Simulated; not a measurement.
# BiClO (P4/nmm): further runs, part 2 of 2

Earlier steps stand in the parts before.

## Step 4: Relaxation of cell and atoms, PBEsol+D3(BJ)-ATM

Input file input.yaml:

```yaml
crystal:
  lattice:
    - [3.88551, 0.0, 0.0]
    - [0.0, 3.88551, 0.0]
    - [0.0, 0.0, 7.3489]
  atoms:
    - { symbol: Bi, position: [0.0, 0.5, 0.67096] }
    - { symbol: Bi, position: [0.5, 0.0, 0.32904] }
    - { symbol: Cl, position: [0.5, 0.0, 0.8528] }
    - { symbol: Cl, position: [0.0, 0.5, 0.1472] }
    - { symbol: O, position: [0.5, 0.5, 0.5] }
    - { symbol: O, position: [0.0, 0.0, 0.5] }
hamiltonian:
  xc: pbesol
  pseudopotentials: { kind: paw }
  dispersion: d3bjatm
kpoints:
  mp_grid: { grid: [7, 7, 4] }
scf:
  occupations: { method: fermi_dirac, width: 0.05 }
output:
  forces: true
  stress: true
  eigenvalues: true
relax:
  f_tol: 0.01
  max_steps: 40
  cell: { stress_tol: 0.05 }
```

Potentials or basis: built-in PAW.

Started as:

```bash
$ dft run input.yaml --threads 2 --pin off --max-ram 5632MiB --backend cpu --events-out ev --progress --plain --runs-dir out
```

Standard output:

```text
Warning: RAYON_NUM_THREADS=2 ignored (pool sized by the plan → 2); use --threads N
Engine: dft, aarch64-unknown-linux-gnu
Pseudopotentials: kind: paw
Pseudopotential: Bi, paw, valence charge 15, recommended cutoff 420 eV (normal), Bi.paw
Pseudopotential: Cl, paw, valence charge 7, recommended cutoff 420 eV (normal), Cl.paw
Pseudopotential: O, paw, valence charge 6, recommended cutoff 420 eV (normal), O.paw
Functional definition: PBEsol
  exchange = pbesol_x
  correlation = pbesol_c
Crystal: 6 atoms, lattice volume = 110.948 Å³
Basis set: ecut = 420 eV, 2177 PW (Γ), exchange–correlation on 54×54×100 points (8 copies of the dense FFT grid, shifted against one another)
Bands: 34, of which v1, the nominal top of the filled ones, is band 28 counted from 1 (27 counted from 0)
Symmetry: 16 space group operations
Space group: P4/nmm (ITA 129), of the structure as read, at distance tolerance 4.8e-5 Å
k-points: 30 of 196
Non-local potential: Bi, projectors of the file, l = 0: 2, l = 1: 2, l = 2: 2, l = 3: 2
Non-local potential: Cl, projectors of the file, l = 0: 2, l = 1: 2, l = 2: 2
Non-local potential: O, projectors of the file, l = 0: 2, l = 1: 2, l = 2: 1
PAW form: soft (Blöchl's): semilocal exchange-correlation on the pseudo side does not see the compensation charge
PAW frozen core: Bi, regenerated for the run's functional, and the local potential with it (the file was generated under x = pbe(κ = 0.804, μ = 0.2195149727645171), c = pbe(β = 0.06672455060314922))
PAW frozen core: Cl, regenerated for the run's functional, and the local potential with it (the file was generated under x = pbe(κ = 0.804, μ = 0.2195149727645171), c = pbe(β = 0.06672455060314922))
PAW frozen core: O, regenerated for the run's functional, and the local potential with it (the file was generated under x = pbe(κ = 0.804, μ = 0.2195149727645171), c = pbe(β = 0.06672455060314922))
PAW one-centre angular grid: Bi, 590 points (default); XC on 64 Gauss nodes
PAW one-centre angular grid: Cl, 110 points (default); XC on 64 Gauss nodes
PAW one-centre angular grid: O, 110 points (default); XC on 64 Gauss nodes
Initial density: superposition of atomic densities (neutral atoms: chi_scale 0, normalization atom), corrected by the library's trained network
Initial wavefunctions: pseudopotential atomic-orbital guess
Functional: x = pbesol(κ = 0.804, μ = 0.12345679012345678), c = pbesol(β = 0.046)
SCF iter   1: F=—  HF=-27731.515649 eV  |F-HF|=—  |Δ(HF+E_count)|=         —  Δρ=1.14e-2  dr2=1.38e-1  ethr=1.77e-3  ⟨swp⟩=6.7  Hψ=4473  notcnv=0
preconditioner: auto → Resta (q_TF=auto, 2.434 Å⁻¹)  ε∞=3.5  [insulator: Δε(μ)=2.406 eV  Ē_g=16.622 eV  σ=0.050 eV  W_gap=1.00  n_scr=28 (ndim 8)  ℏωp=26.4 eV  f_vac=0.006  D(μ)=0.00/eV (n_scr^D=0)  ε∞_Penn≈3.5]
SCF iter   2: F=—  HF=-27731.486655 eV  |F-HF|=—  |Δ(HF+E_count)|=   2.90e-2  Δρ=4.21e-3  dr2=2.29e-2  ethr=2.47e-4  ⟨swp⟩=2.1  Hψ=1468  notcnv=0  defer=52
SCF iter   3: F=—  HF=-27731.481689 eV  |F-HF|=—  |Δ(HF+E_count)|=   4.97e-3  Δρ=7.90e-4  dr2=6.63e-4  ethr=4.09e-5  ⟨swp⟩=2.0  Hψ=1421  notcnv=0  defer=52
SCF iter   4: F=—  HF=-27731.481648 eV  |F-HF|=—  |Δ(HF+E_count)|=   4.09e-5  Δρ=1.15e-4  dr2=1.06e-5  ethr=1.18e-6  ⟨swp⟩=2.0  Hψ=1398  notcnv=0  defer=52
SCF iter   5: F=—  HF=-27731.481604 eV  |F-HF|=—  |Δ(HF+E_count)|=   4.45e-5  Δρ=2.96e-5  dr2=1.10e-6  ethr=1.89e-8  ⟨swp⟩=2.0  Hψ=1807  notcnv=0  defer=52
SCF iter   6: F=—  HF=-27731.481604 eV  |F-HF|=—  |Δ(HF+E_count)|=   2.33e-7  Δρ=1.01e-5  dr2=1.16e-7  ethr=1.96e-9  ⟨swp⟩=2.6  Hψ=1782  notcnv=0  defer=52
SCF iter   7: F=-27731.481604 eV  HF=-27731.481604 eV  |F-HF|=1.32e-9  |Δ(HF+E_count)|=   5.53e-8  Δρ=2.16e-6  dr2=7.55e-9  ethr=1.79e-10  ⟨swp⟩=9.5  Hψ=4524  notcnv=0
SCF 1 converged in 7 iterations: F = -27731.481604 eV  dr2 = 7.55e-9
relax step   1: F+E_penalty+E_count = -27731.48160379 eV  Δ(F+E_penalty+E_count) = +0.000e0 eV  max|allowed force component| = 1.050e-1 eV/Å  Δτ_max = 0.0000 Å  P = -2.198 GPa  Ω = 110.948 Å³  (7 SCF iters, dr2 threshold 1.00e-7 eV, accepted)
[... 93 lines left out ...]
SCF iter   8: F=-27731.513886 eV  HF=-27731.513886 eV  |F-HF|=1.46e-11  |Δ(HF+E_count)|=  2.55e-11  Δρ=2.32e-10  dr2=3.15e-17  ethr=1.00e-12  ⟨swp⟩=1.4  Hψ=2222  notcnv=0
SCF 8 converged in 8 iterations: F = -27731.513886 eV  dr2 = 3.15e-17
relax step   8: F+E_penalty+E_count = -27731.51388566 eV  Δ(F+E_penalty+E_count) = +2.335e-4 eV  max|allowed force component| = 3.857e-3 eV/Å  Δτ_max = 0.0000 Å  P = -0.010 GPa  Ω = 106.632 Å³  stress off target by 3.62e-2 GPa  SCF on the basis re-selected at this cell (its energy is not comparable with the rows above)  (8 SCF iters)
basis re-selected at this cell: Δ(F+E_penalty+E_count) = +2.335e-4 eV, ΔP = -0.002 GPa vs the last step (what re-selecting the basis moved, of the pressure what is left beyond the Pulay correction that the steps carried, after the strain that the cell walked since its last selection, with what the two solves' SCF thresholds leave and, on support functions, any second-order correction that the steps lacked; it is no measure of the basis error at this ecutwfc). This SCF's stress stands 3.62e-2 GPa from its target on what of the cell is left free (relax.cell.stress_tol is 5.00e-2 GPa) and its largest allowed force component is 3.86e-3 eV/Å (relax.f_tol is 1.00e-2 eV/Å): within both
SCF converged after 8 iterations
Free energy (F): -27731.513886 eV
Harris-Foulkes:  -27731.513886 eV  (|F-HF|=1.46e-11)
Internal energy: -27731.513886 eV  (E = F + TS)
E sigma→0 (E₀):  -27731.513886 eV
Fermi energy:    9.801232 eV
--- Per-component energies (eV) ---
  E_band       = -167.610502
  E_kinetic    = 1275.770081
  E_local      = -4493.140749  (includes V_loc(G=0)·N_el)
  E_nonlocal   = 1287.767595
  E_hartree    = 1562.642339
  E_xc         = -661.587383
  E_vxc        = -722.090994  (∫ρ·V_xc dr)
  E_paw        = -22606.903963  (= ΣΔE_a)
  E_vpaw       = -641.205349  (= ΣTr[D̂ρ^β])
  E_aug_tail   = 0.004237  (compensation charges beyond the density's cutoff)
  E_ewald      = -4094.976399
  E_disp       = -1.496588  (pairwise vdW)
  E_core_change = 0.406944  (= ΣΔE_core)
  E_smearing   = -0.000000  (= −TS)
  E_closure    = -0.000000  (closes the sum)
  Σ components = -27731.513886   (vs F -27731.513886, Δ=0.00e0)
--- Forces (eV/Å), atoms counted from 1 ---
  atom   1  Bi     0.00000000     0.00000000    -0.00164563
  atom   2  Bi     0.00000000     0.00000000     0.00164563
  atom   3  Cl     0.00000000     0.00000000    -0.00385659
  atom   4  Cl     0.00000000     0.00000000     0.00385659
  atom   5  O      0.00000000     0.00000000     0.00000000
  atom   6  O      0.00000000     0.00000000     0.00000000
  max |Σ_I F_I| component: 2.78e-17 eV/Å
--- Stress (GPa, compression-positive) ---
        0.002746       0.000000       0.000000
        0.000000       0.002746       0.000000
        0.000000       0.000000      -0.036204
  P = ⅓ Tr σ = -0.0102 GPa (-0.102 kbar)
--- Band table (eV; the first three rows and the last of 30) ---
  k-point 0: bands = ["-13.4018", "-13.1808", "-13.1753", "-13.1753", "-13.1587", "-13.1214", "-13.1132", "-13.0983", "-13.0983", "-13.0848", "-10.0369", "-7.2835", "-5.5544", "-5.1047", "-0.9266", "1.8219", "3.8237", "3.8237", "6.1589", "6.7532", "6.7532", "6.7569", "6.8810", "6.8810", "7.2548", "7.3114", "7.3114", "7.6995", "11.7056", "12.3996", "13.8044", "13.8044", "15.2834", "15.8223"]
  k-point 1: bands = ["-13.4018", "-13.1809", "-13.1751", "-13.1751", "-13.1583", "-13.1217", "-13.1131", "-13.0985", "-13.0985", "-13.0848", "-10.0328", "-7.2835", "-5.6948", "-4.9624", "-0.8311", "1.6227", "3.8499", "3.8499", "6.0375", "6.3965", "6.3965", "6.7557", "7.1214", "7.1214", "7.4268", "7.4268", "7.5738", "7.9537", "11.3622", "11.9669", "13.8343", "13.8343", "15.4373", "15.6989"]
  k-point 2: bands = ["-13.4017", "-13.1809", "-13.1748", "-13.1748", "-13.1579", "-13.1220", "-13.1131", "-13.0988", "-13.0988", "-13.0848", "-10.0286", "-7.2835", "-5.7939", "-4.8616", "-0.7208", "1.4157", "3.8773", "3.8773", "5.9390", "6.2147", "6.2147", "6.7538", "7.1656", "7.1656", "7.5625", "7.5625", "7.9911", "8.1472", "11.0354", "11.4974", "13.8693", "13.8693", "15.5717", "15.5717"]
  k-point 29: bands = ["-13.3830", "-13.3741", "-13.1554", "-13.1534", "-13.1013", "-13.1005", "-13.1004", "-13.0961", "-13.0957", "-13.0957", "-8.2650", "-8.1030", "-4.8575", "-4.8069", "-1.4117", "-1.2465", "3.5467", "3.6533", "5.1345", "5.8296", "5.9765", "6.1644", "6.5081", "6.5156", "6.9851", "7.1328", "7.6711", "7.7995", "12.6671", "13.1633", "14.4995", "14.8008", "15.1145", "15.2272"]
--- Relaxed structure (6 steps of the walk, 6 accepted, 2 SCFs on fresh bases) ---
  F+E_penalty+E_count = -27731.51388566 eV   max|allowed force component| = 3.857e-3 eV/Å   (the final SCF, on the basis selected at the relaxed cell)
  cell:  # Å, volume = 106.6321 Å³
    - [3.862521387215536, 3.893340541005884e-34, 0.0]
    - [3.893340541005884e-34, 3.862521387215536, 0.0]
    - [0.0, 0.0, 7.147365219742681]
  atoms:
    - { symbol: Bi, position: [5.266491569733288e-35, 0.5, 0.6762740200027634] }
    - { symbol: Bi, position: [0.5, 1.277898689714694e-35, 0.3237259799972365] }
    - { symbol: Cl, position: [0.5, 1.1617260815588126e-36, 0.8569976947506428] }
    - { symbol: Cl, position: [-5.886078813231319e-35, 0.5, 0.14300230524935714] }
    - { symbol: O, position: [0.5, 0.5, 0.49999999999999994] }
    - { symbol: O, position: [1.5489681087450844e-35, -5.8086304077940666e-36, 0.49999999999999994] }
```

Wall time 30 s (2 threads of Arm Neoverse V1, shared host); peak memory 0.43 GiB.

Results:

- Free energy: -27731.5139 eV
- Relaxed volume: 17.77 Å³/atom
- Relaxed cell: a = 3.863 Å, b = 3.863 Å, c = 7.147 Å, α = 90.00°, β = 90.00°, γ = 90.00°
- Space group after relaxing (to 0.05 Å): P4/nmm (No. 129)
- Energy gained by relaxing: 5.4 meV/atom
- Ionic steps: 8
- Pressure after relaxing: 0.0 GPa
- Largest force after relaxing: 0.004 eV/Å
- Band gap on the k mesh: 2.60 eV, indirect (least direct gap 2.89 eV)

Forces on the atoms (eV/Å):
```
Bi   0.000  0.000 -0.002
Bi   0.000  0.000  0.002
Cl   0.000  0.000 -0.004
Cl   0.000  0.000  0.004
O    0.000  0.000  0.000
O    0.000  0.000  0.000
```

The path:
| step | energy change (eV) | largest force (eV/Å) | volume (Å³) |
| --- | --- | --- | --- |
| 1 | 0.0000 | 0.1050 | 110.95 |
| 2 | -0.0197 | 0.2731 | 105.61 |
| 3 | -0.0349 | 0.0829 | 107.24 |
| 4 | -0.0365 | 0.0162 | 107.19 |
| 5 | -0.0378 | 0.0069 | 106.78 |
| 6 | -0.0322 | 0.0067 | 106.78 |
| 7 | -0.0325 | 0.0039 | 106.63 |
| 8 | -0.0323 | 0.0039 | 106.63 |

Final structure:
```xyz
6
Lattice="3.8625 0.0000 0.0000 0.0000 3.8625 0.0000 0.0000 0.0000 7.1474" Properties=species:S:1:pos:R:3 pbc="T T T"
Bi    0.0000    1.9313    4.8336
Bi    1.9313    0.0000    2.3138
Cl    1.9313    0.0000    6.1253
Cl    0.0000    1.9313    1.0221
O     1.9313    1.9313    3.5737
O     0.0000    0.0000    3.5737
```

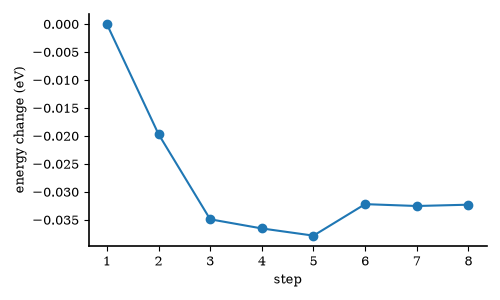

Energy along the run.

Caveat: odd divisions of the mesh miss points on the zone boundary, where band edges often lie, so the gap on the mesh can be too wide; the plane-wave basis is chosen anew once the cell has moved, so the energies of steps on either side of that aren't comparable; spin-orbit coupling is left out, which as a rule narrows the gap of such compounds by several tenths of an eV; the PAW data sets come from PBE, with cores solved anew for the run's functional, which leaves a small shift of forces and pressure.

## Step 5: Summary

```tsv
level	gap on the mesh (eV)	pressure (GPa)	relaxed volume (Å³/atom)
PBEsol	2.52	0.0	18.46
PBEsol+D3(BJ)	2.61	0.0	17.68
PBEsol+D3(BJ)-ATM	2.60	0.0	17.77
```

Alike in all rows: task relaxation of cell and atoms; potentials or basis built-in PAW; no spin polarisation; cell relaxed; k mesh 7 × 7 × 4; cutoff (eV) 420; smearing fermi-dirac 0.05 eV.

Caveats: odd divisions of the mesh miss points on the zone boundary, where band edges often lie, so the gap on the mesh can be too wide; the plane-wave basis is chosen anew once the cell has moved, so the energies of steps on either side of that aren't comparable; spin-orbit coupling is left out, which as a rule narrows the gap of such compounds by several tenths of an eV; the PAW data sets come from PBE, with cores solved anew for the run's functional, which leaves a small shift of forces and pressure.

Absolute energies hang on the potentials; compare differences alone.

## Step 6: Against experiment

Step 2. The cell as given is a measured one (18.49 Å³/atom); PBEsol puts the equilibrium volume -0.2 % from it, thermal expansion not counted.

Step 3. The cell as given is a measured one (18.49 Å³/atom); PBEsol+D3(BJ) puts the equilibrium volume -4.4 % from it, thermal expansion not counted.

Step 4. The cell as given is a measured one (18.49 Å³/atom); PBEsol+D3(BJ)-ATM puts the equilibrium volume -3.9 % from it, thermal expansion not counted.
